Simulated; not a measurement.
## From Zr$_{2}$C to Ti$_{2}$C

System: Zr$_{2}$C (R-3m, 3 atoms in the cell).
Method of the first run: DFT r2SCAN, scalar-relativistic, plane waves, PAW, no spin polarisation.
System of the second run: Ti$_{2}$C (R-3m, 3 atoms in the cell).

On the first run: The structure was made by swapping elements on the sites of another compound; it need not be a known phase. On the second run: The structure derives from a Materials Project entry. Text and figures count atoms from 1; the logs count them from 0 in places.

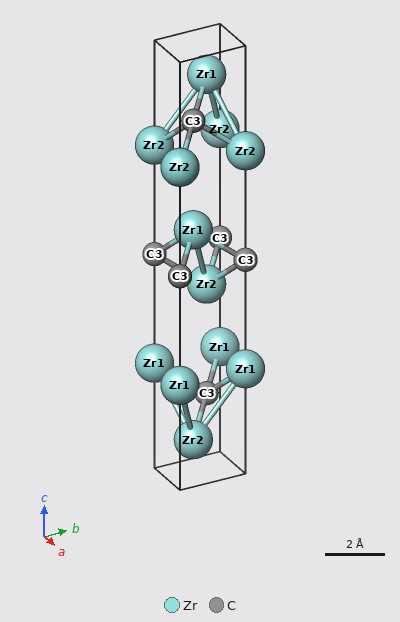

**Figure 1.** The structure as given in the input (ball-and-stick view of the cell 3 times as large as that of the calculation, set on its symmetry axes, seen slightly off an axis; atoms are numbered from 1 in the order of the input). An atom can appear more than once, as a periodic image.

The input, the first run:
```yaml
crystal:
  lattice:
    - [1.616912054, 0.9335246096, 5.0649790729]
    - [-1.616912054, 0.9335246096, 5.0649790729]
    - [0.0, -1.8670492193, 5.0649790729]
  atoms:
    - { symbol: Zr, position: [0.2452135242, 0.2452135242, 0.2452135242] }
    - { symbol: Zr, position: [0.7547864758, 0.7547864758, 0.7547864758] }
    - { symbol: C, position: [0.5, 0.5, 0.5] }
basis:
  ecutwfc: 500
kpoints:
  mp_grid: { grid: [6, 6, 6] }
hamiltonian:
  xc: r2scan
scf:
  occupations: { method: gaussian, width: 0.1 }
output:
  forces: true
  stress: true
  eigenvalues: true
```

Launched with:
```bash
dft run input.yaml --threads 2 --pin off --max-ram 5120MiB --backend cpu --events-out ev --progress --plain --runs-dir out
```

Hardware: 2 threads of Intel Xeon @ 2.50GHz (Skylake/Cascade Lake), 192 GiB of memory available, shared host.

Output, shortened to warnings, some set-up lines, iterations and results (the first run):
```
Basis set: ecut = 500 eV, 1171 PW (Γ), FFT grids on a1−a3, a2−a3, a3, exchange–correlation on 96×96×160 points (64 copies of the dense FFT grid, shifted against one another)
Symmetry: 12 space group operations
k-points: 32 of 216
Initial density: superposition of atomic densities (neutral atoms: chi_scale 0, normalization atom), corrected by the library's trained network
[...]
SCF iter   1: F=—  HF=-8643.357216 eV  |F-HF|=—  |Δ(HF+E_count)|=         —  Δρ=9.80e-3  dr2=4.78e-2  dr2_τ=1.83e-1  ethr=1.77e-3  ⟨swp⟩=5.1  Hψ=2727  notcnv=0
SCF iter   2: F=—  HF=-8643.452815 eV  |F-HF|=—  |Δ(HF+E_count)|=   9.56e-2  Δρ=6.24e-3  dr2=1.90e-2  dr2_τ=5.47e-4  ethr=1.71e-4  ⟨swp⟩=2.3  Hψ=1326  notcnv=0  defer=3
SCF iter   3: F=—  HF=-8643.453782 eV  |F-HF|=—  |Δ(HF+E_count)|=   9.67e-4  Δρ=2.30e-3  dr2=3.23e-3  dr2_τ=3.04e-4  ethr=6.79e-5  ⟨swp⟩=2.9  Hψ=1094  notcnv=0  defer=3
SCF iter   4: F=—  HF=-8643.453344 eV  |F-HF|=—  |Δ(HF+E_count)|=   4.39e-4  Δρ=7.77e-4  dr2=3.46e-4  dr2_τ=1.45e-5  ethr=1.15e-5  ⟨swp⟩=2.0  Hψ=717  notcnv=0  defer=3
SCF iter   5: F=—  HF=-8643.453357 eV  |F-HF|=—  |Δ(HF+E_count)|=   1.37e-5  Δρ=2.33e-4  dr2=2.85e-5  dr2_τ=1.02e-6  ethr=1.24e-6  ⟨swp⟩=2.2  Hψ=734  notcnv=0  defer=3
SCF iter   6: F=—  HF=-8643.453361 eV  |F-HF|=—  |Δ(HF+E_count)|=   3.54e-6  Δρ=7.80e-5  dr2=3.55e-6  dr2_τ=1.70e-7  ethr=1.02e-7  ⟨swp⟩=2.8  Hψ=918  notcnv=0  defer=3
SCF iter   7: F=—  HF=-8643.453361 eV  |F-HF|=—  |Δ(HF+E_count)|=   2.73e-7  Δρ=1.68e-5  dr2=1.50e-7  dr2_τ=3.81e-9  ethr=1.27e-8  ⟨swp⟩=2.0  Hψ=744  notcnv=0  defer=3
SCF iter   8: F=-8643.453361 eV  HF=-8643.453361 eV  |F-HF|=1.72e-9  |Δ(HF+E_count)|=   3.16e-8  Δρ=2.62e-6  dr2=4.82e-9  dr2_τ=1.87e-10  ethr=3.57e-10  ⟨swp⟩=5.1  Hψ=2185  …
SCF 1 converged in 8 iterations: F = -8643.453361 eV  dr2 = 4.82e-9
SCF converged after 8 iterations
Free energy (F): -8643.453361 eV
Harris-Foulkes:  -8643.453361 eV  (|F-HF|=1.72e-9)
Internal energy: -8643.444433 eV  (E = F + TS)
E sigma→0 (E₀):  -8643.448897 eV
Entropy (-TS):   -0.008929 eV (-2.976 meV/atom)
Fermi energy:    15.724318 eV
--- Per-component energies (eV) ---
  E_band       = -133.693904
  E_kinetic    = 766.848122
  E_local      = -1271.281653  (includes V_loc(G=0)·N_el)
  E_nonlocal   = 184.344671
  E_hartree    = 410.144030
  E_xc         = -363.775789
  E_vxc        = -494.519850  (∫ρ·V_xc dr)
  E_paw        = -6042.423832  (= ΣΔE_a)
  E_vpaw       = -167.855876  (= ΣTr[D̂ρ^β])
  E_aug_tail   = 0.000022  (compensation charges beyond the density's cutoff)
  E_vtau       = 28.483380  (kinetic-family band-sum trace: ∫τ·v_τ [+ j·A + Jᵃ·Aᵃ] dr)
  E_ewald      = -2326.945747
  E_core_change = -0.354257  (= ΣΔE_core)
  E_smearing   = -0.008929  (= −TS)
  E_closure    = 0.000000  (closes the sum)
  Σ components = -8643.453361   (vs F -8643.453361, Δ=0.00e0)
--- Forces (eV/Å), atoms counted from 1 ---
  atom   1  Zr    -0.00000000    -0.00000000     1.41210778
  atom   2  Zr     0.00000000     0.00000000    -1.41210778
  atom   3  C     -0.00000000    -0.00000000     0.00000000
  max |Σ_I F_I| component: 2.22e-16 eV/Å
--- Stress (GPa, compression-positive) ---
       22.662907       0.000000       0.000000
        0.000000      22.662907      -0.000000
        0.000000      -0.000000      28.709386
  P = ⅓ Tr σ = 24.6784 GPa (246.784 kbar)
```

The input of the second run differs as follows (lines with − go, lines with + come):
```diff
-    - [1.616912054, 0.9335246096, 5.0649790729]
-    - [-1.616912054, 0.9335246096, 5.0649790729]
-    - [0.0, -1.8670492193, 5.0649790729]
+    - [1.540698181, 0.8895225095, 4.8137698526]
+    - [-1.540698181, 0.8895225095, 4.8137698526]
+    - [0.0, -1.779045019, 4.8137698526]
-    - { symbol: Zr, position: [0.2452135242, 0.2452135242, 0.2452135242] }
-    - { symbol: Zr, position: [0.7547864758, 0.7547864758, 0.7547864758] }
+    - { symbol: Ti, position: [0.24549783, 0.24549783, 0.24549783] }
+    - { symbol: Ti, position: [0.75450217, 0.75450217, 0.75450217] }
```

How does the second run compare with the first run?

The total energies belong to different systems, so their difference says nothing on which is more stable or more accurate. The pressure goes from 24.68 to −0.35 GPa. The largest force goes from 1.412 to 0.093 eV/Å. The volume per atom goes from 15.29 to 13.19 Å³. The SCF takes 7 iterations against 8. The plane waves at Γ go from 1171 to 1013.

Output, shortened to warnings, some set-up lines, iterations and results (the second run):
```
Basis set: ecut = 500 eV, 1013 PW (Γ), FFT grids on a1−a3, a2−a3, a3, exchange–correlation on 96×96×160 points (64 copies of the dense FFT grid, shifted against one another)
Symmetry: 12 space group operations
k-points: 32 of 216
Initial density: superposition of atomic densities (neutral atoms: chi_scale 0, normalization atom), corrected by the library's trained network
[...]
SCF iter   1: F=—  HF=-5262.584393 eV  |F-HF|=—  |Δ(HF+E_count)|=         —  Δρ=1.73e-2  dr2=1.41e-1  dr2_τ=1.72e-1  ethr=1.77e-3  ⟨swp⟩=4.2  Hψ=2323  notcnv=0
SCF iter   2: F=—  HF=-5262.625957 eV  |F-HF|=—  |Δ(HF+E_count)|=   4.16e-2  Δρ=5.32e-3  dr2=1.16e-2  dr2_τ=2.08e-3  ethr=5.02e-4  ⟨swp⟩=2.1  Hψ=1168  notcnv=0  defer=2
SCF iter   3: F=—  HF=-5262.626445 eV  |F-HF|=—  |Δ(HF+E_count)|=   4.88e-4  Δρ=2.70e-3  dr2=2.24e-3  dr2_τ=1.55e-4  ethr=4.14e-5  ⟨swp⟩=2.1  Hψ=727  notcnv=0  defer=2
SCF iter   4: F=—  HF=-5262.627159 eV  |F-HF|=—  |Δ(HF+E_count)|=   7.14e-4  Δρ=5.24e-4  dr2=2.03e-4  dr2_τ=1.52e-5  ethr=8.01e-6  ⟨swp⟩=2.1  Hψ=775  notcnv=0  defer=2
SCF iter   5: F=—  HF=-5262.627160 eV  |F-HF|=—  |Δ(HF+E_count)|=   1.06e-6  Δρ=1.47e-4  dr2=9.11e-6  dr2_τ=4.60e-7  ethr=7.24e-7  ⟨swp⟩=2.0  Hψ=759  notcnv=0  defer=2
SCF iter   6: F=—  HF=-5262.627164 eV  |F-HF|=—  |Δ(HF+E_count)|=   4.14e-6  Δρ=4.27e-5  dr2=5.19e-7  dr2_τ=2.16e-8  ethr=3.25e-8  ⟨swp⟩=2.0  Hψ=764  notcnv=0  defer=2
SCF iter   7: F=-5262.627164 eV  HF=-5262.627164 eV  |F-HF|=5.94e-9  |Δ(HF+E_count)|=   5.12e-7  Δρ=1.18e-5  dr2=6.00e-8  dr2_τ=2.39e-9  ethr=3.57e-10  ⟨swp⟩=5.4  Hψ=2338  …
SCF 1 converged in 7 iterations: F = -5262.627164 eV  dr2 = 6.00e-8
SCF converged after 7 iterations
Free energy (F): -5262.627164 eV
Harris-Foulkes:  -5262.627164 eV  (|F-HF|=5.94e-9)
Internal energy: -5262.609450 eV  (E = F + TS)
E sigma→0 (E₀):  -5262.618307 eV
Entropy (-TS):   -0.017714 eV (-5.905 meV/atom)
Fermi energy:    13.411333 eV
--- Per-component energies (eV) ---
  E_band       = -322.684003
  E_kinetic    = 635.458843
  E_local      = -1762.501478  (includes V_loc(G=0)·N_el)
  E_nonlocal   = 38.292868
  E_hartree    = 721.209057
  E_xc         = -235.030209
  E_vxc        = -333.436048  (∫ρ·V_xc dr)
  E_paw        = -2212.866428  (= ΣΔE_a)
  E_vpaw       = -364.618932  (= ΣTr[D̂ρ^β])
  E_aug_tail   = 0.000174  (compensation charges beyond the density's cutoff)
  E_vtau       = 21.708707  (kinetic-family band-sum trace: ∫τ·v_τ [+ j·A + Jᵃ·Aᵃ] dr)
  E_ewald      = -2446.640590
  E_core_change = -0.531688  (= ΣΔE_core)
  E_smearing   = -0.017714  (= −TS)
  E_closure    = 0.000000  (closes the sum)
  Σ components = -5262.627164   (vs F -5262.627164, Δ=0.00e0)
--- Forces (eV/Å), atoms counted from 1 ---
  atom   1  Ti     0.00000000    -0.00000000    -0.09330247
  atom   2  Ti     0.00000000     0.00000000     0.09330247
  atom   3  C      0.00000000     0.00000000     0.00000000
  max |Σ_I F_I| component: 4.16e-17 eV/Å
--- Stress (GPa, compression-positive) ---
       -0.646166       0.000000       0.000000
        0.000000      -0.646166      -0.000000
        0.000000      -0.000000       0.244510
  P = ⅓ Tr σ = -0.3493 GPa (-3.493 kbar)
```

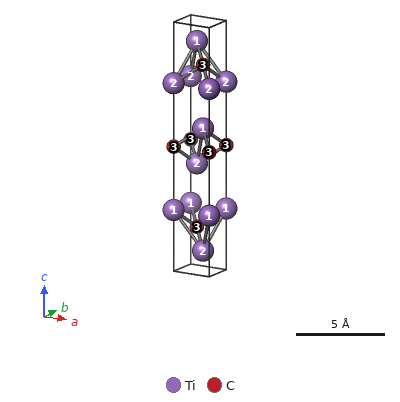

**Figure 2.** The input structure of the second run (ball-and-stick view of the cell 3 times as large as that of the calculation, set on its symmetry axes, seen slightly off an axis; atoms are numbered from 1 in the order of the input). An atom can appear more than once, as a periodic image.

The two runs side by side:

```tsv
quantity	the first run	the second run
outcome	converged	converged
free energy per atom (eV)	−2881.1511	−1754.2091
energy per atom, smearing taken to zero (eV)	−2881.1496	−1754.2061
gap on the mesh (eV)	0.00	0.00
pressure (GPa)	24.68	−0.35
volume per atom (Å³)	15.29	13.19
largest force (eV/Å)	1.412	0.093
SCF iterations	8	7
irreducible k-points	32	32
plane waves at Γ	1171	1013
wall time (shared host)	3.7 s	3.1 s
```

For the first run: The cell is under a pressure of 25 GPa at this level, so it is not at its volume of zero pressure.
